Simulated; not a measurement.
# Run report: Ga₂O₃, single-point calculation

- system: Ga₂O₃ (10 atoms in the cell)
- method: DFT, PBE, plane waves, PAW, no spin polarisation

The structure derives from a Materials Project entry. It belongs to a series of runs on one base structure; here: band edges sought over the zone. Figures and captions count atoms from 1; the log counts them from 0 in places.

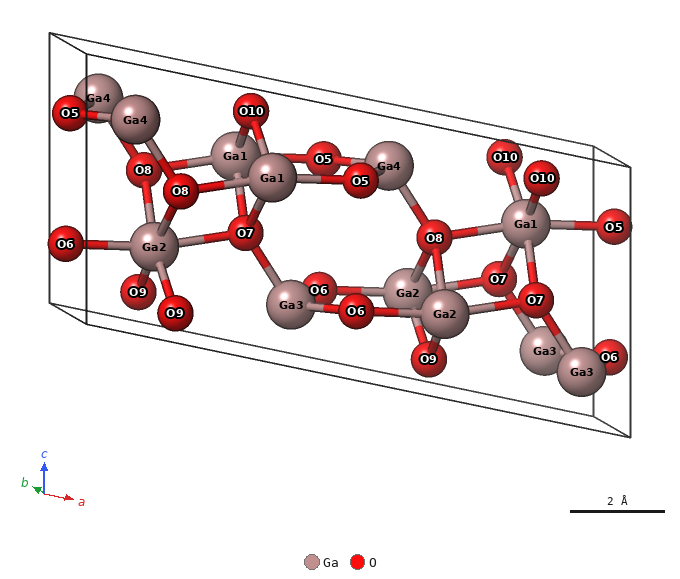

*The input geometry (ball-and-stick view of the cell 2 times as large as that of the calculation, set on its symmetry axes, seen slightly off an axis; atoms are numbered from 1 in the order of the input).*

Summary

| quantity | value |
| --- | --- |
| outcome | converged |
| space group (tolerance 0.01 Å) | C2/m (12) |
| electrons treated | 88 |
| free energy | −18540.1191 eV |
| Fermi energy | 8.565 eV |
| gap on the k-point mesh | 2.01 eV |
| gap on the band path | 2.01 eV |
| pressure | 0.02 GPa |
| largest force (length of the vector) | 0.002 eV/Å |
| hardware | 4 threads of AMD EPYC (Zen 3), 189 GiB of memory available, shared host |
| wall time | 67 s (CPU time 4.2 min) |
| peak memory | 0.97 GiB |

Remarks

Settings noted for this run: band edges sought over the zone. These settings are looser than, or depart from, a standard set-up, so the numbers are not reference values for this system.

Input file
```yaml
crystal:
  lattice:
    - [6.2270971196, -1.5416465164, 0.0062236436]
    - [6.2270971196, 1.5416465164, 0.0062236436]
    - [-1.3979838443, 0.0, 5.7089373004]
  atoms:
    - { symbol: Ga, position: [0.3414969631, 0.3414969631, 0.6858233311] }
    - { symbol: Ga, position: [0.6585030369, 0.6585030369, 0.3141766689] }
    - { symbol: Ga, position: [0.9100736983, 0.9100736983, 0.2052722564] }
    - { symbol: Ga, position: [0.0899263017, 0.0899263017, 0.7947277436] }
    - { symbol: O, position: [0.5039752977, 0.5039752977, 0.7433114352] }
    - { symbol: O, position: [0.4960247023, 0.4960247023, 0.2566885648] }
    - { symbol: O, position: [0.8263047176, 0.8263047176, 0.4356657513] }
    - { symbol: O, position: [0.1736952824, 0.1736952824, 0.5643342487] }
    - { symbol: O, position: [0.1635091202, 0.1635091202, 0.1092019369] }
    - { symbol: O, position: [0.8364908798, 0.8364908798, 0.8907980631] }
basis:
  ecutwfc: 420
  xc_grid: 2
kpoints:
  mp_grid: { grid: [10, 10, 6] }
  band_path: { path: [VBM, CBM], npoints: 2 }
hamiltonian:
  xc: pbe
scf:
  occupations: { method: gaussian, width: 0.01 }
output:
  forces: true
  stress: true
  eigenvalues: true
```

Launch command:
```bash
dft run input.yaml --threads 4 --pin off --max-ram 8192MiB --backend cpu --events-out ev --progress --plain --runs-dir out
```

The program's output
```
basis.fft_grid_basis auto: the FFT boxes are laid along the combinations [[1, -1, 0], [0, 1, 0], [0, 0, 1]] of the cell's own vectors, 3.083, 6.415 and 5.878 Å long. The dense box has 24×45×40 points. Along the cell's own vectors, as sized, it would have 45×45×40, 1.88 times as many. Of the 4 symmetry operations that the crystal satisfies within crystal.symmetry.tolerance (time reversal apart; of a slab, those that keep its plane) the dense box along the cell's own vectors carries 4, and the one as laid loses 2 of those. basis.fft_grid_basis: typed keeps the cell's own vectors: state it where this run's energies or levels are differenced outside the engine with another run's, or held beside a run that keeps those vectors.
Engine: dft, x86_64-unknown-linux-gnu
Pseudopotentials: kind: paw
Pseudopotential: Ga, paw, valence charge 13, recommended cutoff 420 eV (normal), Ga.paw
Pseudopotential: O, paw, valence charge 6, recommended cutoff 420 eV (normal), O.paw
Functional definition: PBE
  parameter kappa = 0.804
  parameter beta = 0.06672455060314922
  exchange = pbe_x(kappa = kappa, mu = beta*pi^2/3)
  correlation = pbe_c(beta = beta)
Crystal: 10 atoms, lattice volume = 109.638 Å³
Basis set: ecut = 420 eV, 2141 PW (Γ), FFT grids on a1−a2, a2, a3, exchange–correlation on 48×90×80 points (8 copies of the dense FFT grid, shifted against one another)
Bands: 54, of which v1, the nominal top of the filled ones, is band 44 counted from 1 (43 counted from 0)
Symmetry: 4 space group operations
Space group: C2/m (ITA 12), of the structure as read, at distance tolerance 4.8e-5 Å
k-points: 172 of 600
Non-local potential: Ga, projectors of the file, l = 0: 2, l = 1: 2, l = 2: 3, l = 3: 1
Non-local potential: O, projectors of the file, l = 0: 2, l = 1: 2, l = 2: 1
PAW form: soft (Blöchl's): semilocal exchange-correlation on the pseudo side does not see the compensation charge
PAW one-centre angular grid: Ga, 590 points (default); XC on 64 Gauss nodes
PAW one-centre angular grid: O, 110 points (default); XC on 64 Gauss nodes
Initial density: superposition of atomic densities (neutral atoms: chi_scale 0, normalization atom), corrected by the library's trained network
Initial wavefunctions: pseudopotential atomic-orbital guess
Functional: x = pbe(κ = 0.804, μ = 0.2195149727645171), c = pbe(β = 0.06672455060314922)
SCF iter   1: F=—  HF=-18540.117301 eV  |F-HF|=—  |Δ(HF+E_count)|=         —  Δρ=1.13e-3  dr2=4.82e-4  ethr=1.77e-3  ⟨swp⟩=6.1  Hψ=33849  notcnv=0  defer=11
preconditioner: auto → Resta (q_TF=auto, 2.630 Å⁻¹)  ε∞=4.6  [insulator: Δε(μ)=2.012 eV  Ē_g=17.432 eV  σ=0.010 eV  W_gap=1.00  n_scr=34 (ndim 8)  ℏωp=33.3 eV  f_vac=0.020  D(μ)=0.00/eV (n_scr^D=0)  ε∞_Penn≈4.6]
SCF iter   2: F=—  HF=-18540.118560 eV  |F-HF|=—  |Δ(HF+E_count)|=   1.26e-3  Δρ=6.02e-4  dr2=1.57e-4  ethr=5.48e-7  ⟨swp⟩=2.7  Hψ=19814  notcnv=0  defer=710
SCF iter   3: F=—  HF=-18540.118999 eV  |F-HF|=—  |Δ(HF+E_count)|=   4.39e-4  Δρ=2.15e-4  dr2=3.88e-5  ethr=1.78e-7  ⟨swp⟩=2.0  Hψ=17155  notcnv=0  defer=710
SCF iter   4: F=—  HF=-18540.119128 eV  |F-HF|=—  |Δ(HF+E_count)|=   1.29e-4  Δρ=6.12e-5  dr2=3.76e-6  ethr=4.40e-8  ⟨swp⟩=2.0  Hψ=15705  notcnv=0  defer=710
SCF iter   5: F=—  HF=-18540.119131 eV  |F-HF|=—  |Δ(HF+E_count)|=   2.32e-6  Δρ=2.55e-5  dr2=8.11e-7  ethr=4.27e-9  ⟨swp⟩=2.0  Hψ=11620  notcnv=0  defer=710
SCF iter   6: F=—  HF=-18540.119131 eV  |F-HF|=—  |Δ(HF+E_count)|=   4.80e-7  Δρ=1.62e-5  dr2=2.05e-7  ethr=9.22e-10  ⟨swp⟩=2.0  Hψ=16146  notcnv=0  defer=710
SCF iter   7: F=-18540.119131 eV  HF=-18540.119131 eV  |F-HF|=9.06e-9  |Δ(HF+E_count)|=   2.71e-9  Δρ=3.98e-6  dr2=1.11e-8  ethr=1.14e-10  ⟨swp⟩=8.9  Hψ=38532  notcnv=0
SCF 1 converged in 7 iterations: F = -18540.119131 eV  dr2 = 1.11e-8
  greatest PAW one-centre occupation: 0.998 electrons in one spin orbital (limit 2), on the Ga atom at site 1 (counted from 0), in its partial waves of l = 2
```

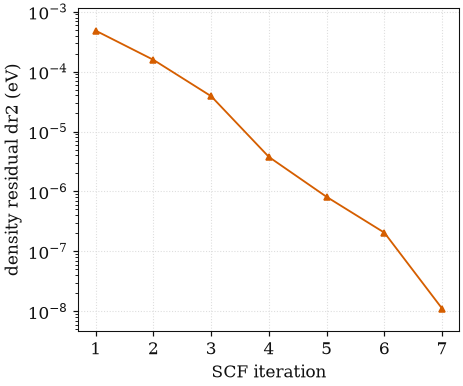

*Convergence of the self-consistent field: density residual dr2 against the SCF iteration.*

The residual falls at every step.

```
NSCF: frozen V_eff on 68 k-points
NSCF: frozen V_eff on 68 k-points
NSCF: frozen V_eff on 68 k-points
NSCF: frozen V_eff on 68 k-points
NSCF: frozen V_eff on 68 k-points
NSCF: frozen V_eff on 53 k-points
NSCF: frozen V_eff on 5 k-points
NSCF: frozen V_eff on 27 k-points
NSCF: frozen V_eff on 19 k-points
NSCF: frozen V_eff on 14 k-points
NSCF: frozen V_eff on 19 k-points
NSCF: frozen V_eff on 20 k-points
NSCF: frozen V_eff on 4 k-points
NSCF: frozen V_eff on 3 k-points
SCF converged after 7 iterations
Free energy (F): -18540.119131 eV
Harris-Foulkes:  -18540.119131 eV  (|F-HF|=9.06e-9)
Internal energy: -18540.119131 eV  (E = F + TS)
E sigma→0 (E₀):  -18540.119131 eV
Fermi energy:    8.565002 eV
--- Per-component energies (eV) ---
  E_band       = -146.320172
  E_kinetic    = 1514.175325
  E_local      = -9271.240204  (includes V_loc(G=0)·N_el)
  E_nonlocal   = 2020.200843
  E_hartree    = 4150.811092
  E_xc         = -710.598007
  E_vxc        = -787.666513  (∫ρ·V_xc dr)
  E_paw        = -8942.041797  (= ΣΔE_a)
  E_vpaw       = -1923.427932  (= ΣTr[D̂ρ^β])
  E_aug_tail   = 0.014301  (compensation charges beyond the density's cutoff)
  E_ewald      = -7301.440684
  E_smearing   = -0.000000  (= −TS)
  E_closure    = -0.000000  (closes the sum)
  Σ components = -18540.119131   (vs F -18540.119131, Δ=0.00e0)
--- Forces (eV/Å), atoms counted from 1 ---
  atom   1  Ga     0.00082967    -0.00000000     0.00098571
  atom   2  Ga    -0.00082967     0.00000000    -0.00098571
  atom   3  Ga     0.00154477    -0.00000000     0.00016504
  atom   4  Ga    -0.00154477     0.00000000    -0.00016504
  atom   5  O      0.00080920    -0.00000000     0.00010684
  atom   6  O     -0.00080920     0.00000000    -0.00010684
  atom   7  O     -0.00043821    -0.00000000    -0.00052790
  atom   8  O      0.00043821     0.00000000     0.00052790
  atom   9  O      0.00025070    -0.00000000     0.00006291
  atom  10  O     -0.00025070     0.00000000    -0.00006291
  max |Σ_I F_I| component: 1.08e-19 eV/Å
--- Stress (GPa, compression-positive) ---
        0.021388       0.000000      -0.000577
        0.000000       0.019100      -0.000000
       -0.000580      -0.000000       0.013980
  P = ⅓ Tr σ = 0.0182 GPa (0.182 kbar)
--- Band table (eV; the first three rows and the last of 172) ---
  k-point 0: bands = ["-11.0494", "-10.0014", "-9.9727", "-9.8698", "-9.4255", "-9.4235", "-5.4229", "-5.3943", "-5.3896", "-5.3322", "-5.2423", "-5.2420", "-5.2267", "-5.2261", "-5.1669", "-5.0611", "-5.0490", "-5.0457", "-5.0275", "-5.0132", "-5.0065", "-4.9693", "-4.9580", "-4.8425", "-4.7147", "-4.6451", "0.7458", "1.7811", "2.8639", "3.5613", "4.1807", "4.9775", "5.1097", "5.4225", "5.6418", "5.6991", "5.9657", "6.0136", "6.5847", "6.8621", "6.9026", "7.0932", "7.2733", "7.5382", "9.5708", "12.9338", "13.8526", "14.0266", "15.1165", "15.9732", "16.5573", "16.7760", "18.5476", "19.5822"]
  k-point 1: bands = ["-11.0028", "-10.0901", "-9.9818", "-9.8231", "-9.4681", "-9.3926", "-5.4160", "-5.3952", "-5.3903", "-5.3314", "-5.2813", "-5.2359", "-5.2353", "-5.2176", "-5.1650", "-5.0634", "-5.0574", "-5.0534", "-5.0398", "-5.0190", "-5.0055", "-4.9582", "-4.9570", "-4.8240", "-4.7731", "-4.5503", "0.8619", "1.9206", "2.7310", "3.5807", "4.2315", "4.9784", "5.2126", "5.3706", "5.5873", "5.6351", "5.8805", "5.9714", "6.4611", "6.9102", "6.9189", "6.9243", "7.2380", "7.3206", "10.0688", "13.0610", "13.7014", "14.1219", "14.9618", "16.1015", "16.3485", "16.9642", "18.7881", "19.6088"]
  k-point 2: bands = ["-10.8818", "-10.2690", "-9.9935", "-9.7551", "-9.5010", "-9.3901", "-5.3989", "-5.3967", "-5.3920", "-5.3365", "-5.3265", "-5.2733", "-5.2217", "-5.1976", "-5.1655", "-5.0752", "-5.0716", "-5.0671", "-5.0539", "-5.0221", "-5.0040", "-4.9556", "-4.9379", "-4.8261", "-4.7913", "-4.4440", "1.1949", "2.1215", "2.5343", "3.5315", "4.3808", "5.0050", "5.0395", "5.4024", "5.5076", "5.6342", "5.7210", "6.0133", "6.2208", "6.4373", "6.9239", "6.9983", "7.0430", "7.2800", "11.0209", "12.8641", "13.6753", "14.2715", "14.9723", "15.5473", "16.8620", "17.1149", "19.0178", "19.1917"]
  k-point 171: bands = ["-10.6690", "-10.3050", "-10.1465", "-9.8388", "-9.5523", "-9.3366", "-5.4071", "-5.4013", "-5.4003", "-5.3804", "-5.3282", "-5.3254", "-5.2227", "-5.2073", "-5.1822", "-5.1681", "-5.0846", "-5.0832", "-5.0620", "-5.0554", "-5.0016", "-4.9789", "-4.9534", "-4.9015", "-4.4255", "-4.2804", "2.0232", "2.2719", "2.4604", "2.9646", "4.0806", "4.5391", "4.7621", "4.9929", "5.2052", "5.4963", "5.7682", "6.3479", "6.6424", "6.8551", "6.9233", "6.9244", "6.9753", "7.5489", "12.3172", "12.5425", "13.3831", "13.6661", "14.3739", "15.0210", "17.0655", "17.4433", "18.9549", "19.3038"]
```
